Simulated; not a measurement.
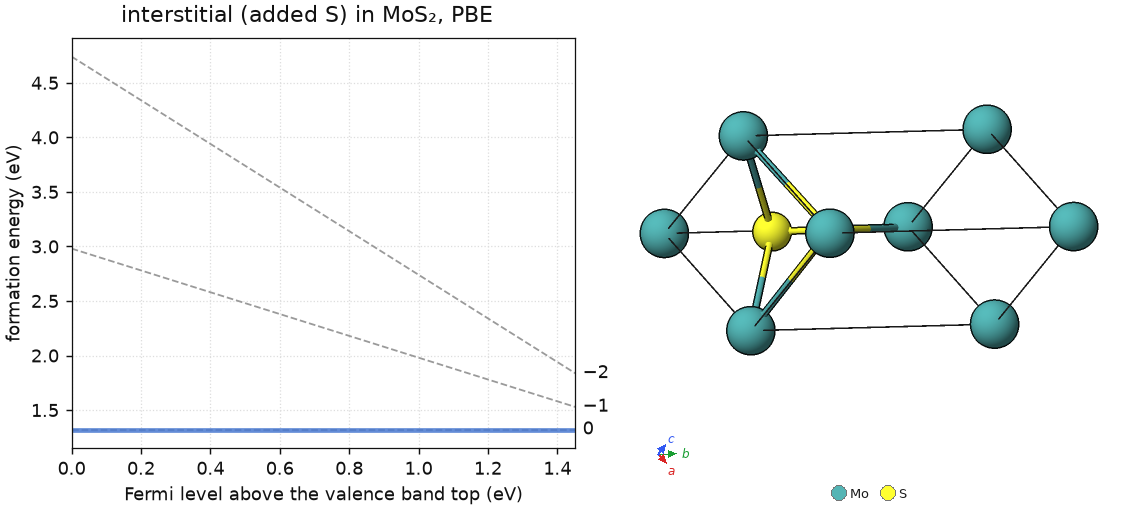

Computed with an electronic-structure code: charge states of a point defect in a periodic supercell, each relaxed, energies over the elements' standard states with the Fermi level at the host's valence band top, point-charge and potential alignment terms added, no band filling term, levels over that top; plane waves with PAW datasets; energies extrapolated to zero smearing. Level: PBE, allowed.

```json
{"setting": "host atoms in supercell", "value": "39"}
{"setting": "wave cutoff", "value": "420 eV"}
{"setting": "k mesh", "value": "2×2×2"}
{"setting": "occupations", "value": "Gaussian"}
{"setting": "smearing width", "value": "0.01 eV"}
{"setting": "k shift", "value": "(0.5, 0.5, 0.5) (mesh steps)"}
{"setting": "start displacement", "value": "0.06 Å"}
{"setting": "defect kind", "value": "interstitial"}
{"setting": "added element", "value": "S"}
{"setting": "defect place", "value": "(0.8125, 0.8438, 0.8438) (fraction of the host cell vector)"}
{"setting": "host gap", "value": "1.452 eV"}
{"setting": "static dielectric xx yy zz", "value": "(12.87, 12.87, 3.27)"}
```

Cell as given: a = 7.662 Å, b = 7.662 Å, c = 7.662 Å, α = 23.99°, β = 23.99°, γ = 23.99°; 3 atoms.

Caption: Formation energy of each charge state against the Fermi level for interstitial (added S) in MoS₂. The thick line follows the lowest charge state; the axis spans the host's computed gap. The cell is drawn beside the plot.

Of the charges run, 0 is the lowest at every Fermi level in the gap, so no transition level between them lies inside it. Of the charges run, the lowest is 0 at the valence band top, 0 at mid-gap and 0 at the conduction band bottom, 1.45 eV higher. With the Fermi level at mid-gap the formation energy is 1.3 eV against the elements' standard states.

Keep in mind: a crossing between the sampled k points may be missed; charged cell in a neutralising background; coarse k mesh; random start near the defect, other minima possible; small supercell.

Wall time of the runs: PBE single point (39 atoms), 65 s on 4 threads of AMD EPYC (Zen 3); PBE relaxation (3 runs, 40 atoms), 99 s to 3.8 min each on 4 threads of Intel Xeon 6975P-C (Granite Rapids). Launch command: `dft run input.yaml --threads 4 --pin off --max-ram 10240MiB --backend cpu --events-out ev --progress --plain --runs-dir out`. This isn't a like-for-like benchmark. The machines were shared, and the program was a development build.
